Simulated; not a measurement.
```yaml
crystal:
  lattice:
    - [4.18796, -0.00001, 0.00000]
    - [-0.00001, 5.13306, -0.00036]
    - [0.00000, -0.00031, 4.48360]
  atoms:
    - { symbol: Al, position: [0.00000, 0.50000, 0.16458] }
    - { symbol: Al, position: [0.49986, 0.00011, 0.83542] }
    - { symbol: Cu, position: [0.99993, 0.00001, 0.16759] }
    - { symbol: Cu, position: [0.49997, 0.50010, 0.83253] }
    - { symbol: Cu, position: [0.99995, 0.75091, 0.66408] }
    - { symbol: Cu, position: [0.99994, 0.24916, 0.66411] }
    - { symbol: Cu, position: [0.49998, 0.74925, 0.33596] }
    - { symbol: Cu, position: [0.49998, 0.25093, 0.33599] }
```

Space group Pmmn; a structure from a database of computed crystals, not necessarily the ambient phase; changed on purpose from its base cell (atom 3 moved 0.06 A; relaxed back); computed without spin polarisation.

Theory: DFT r2SCAN, scalar-relativistic, plane waves, PAW.

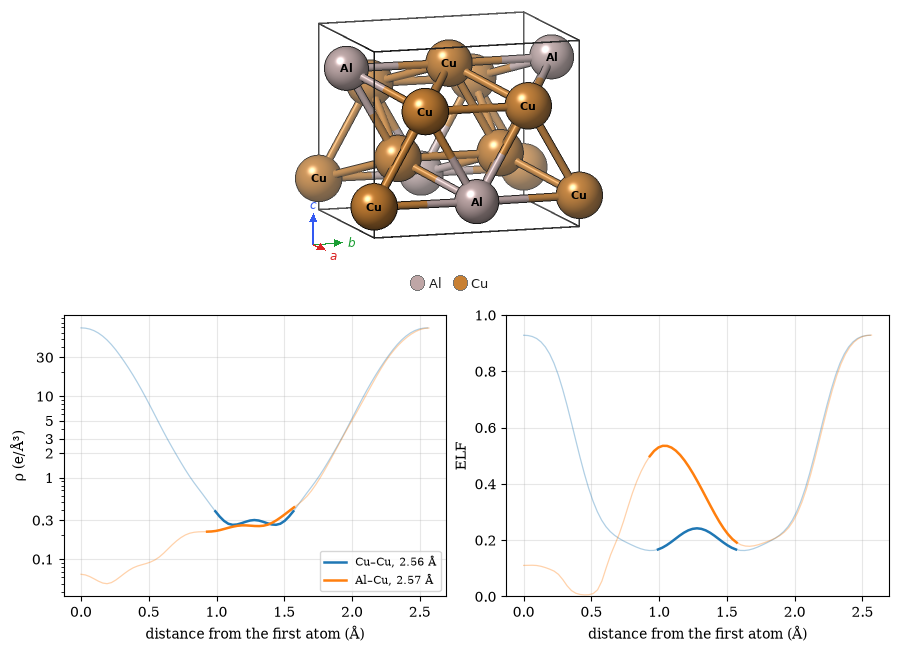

AlCu₃. Valence electron density and ELF along straight lines between neighbouring atoms. Thin, pale parts lie inside the atomic spheres. The structure is drawn too.

The density is the valence pseudo-density of a PAW calculation; it isn't the true density close to the nuclei.

> Compare the contacts.

Cu–Cu (2.56 Å): ρ at the midpoint is about 0.3 e/Å³; the ELF is about 0.25 at the midpoint: no localised pair shows between them.
Al–Cu (2.57 Å): ρ at the midpoint is about 0.26 e/Å³; the ELF is about 0.40 at the midpoint.

Time and hardware: the r2SCAN cell relaxation behind this (8 atoms in its input) took 5.8 min on 2 threads of AMD EPYC 9R45 (Zen 5), with a peak memory of 1.8 GiB. Launch command: `dft run input.yaml --threads 2 --pin off --max-ram 5120MiB --backend cpu --events-out ev --progress --plain --runs-dir out`. The host was shared, and the program was a development build.
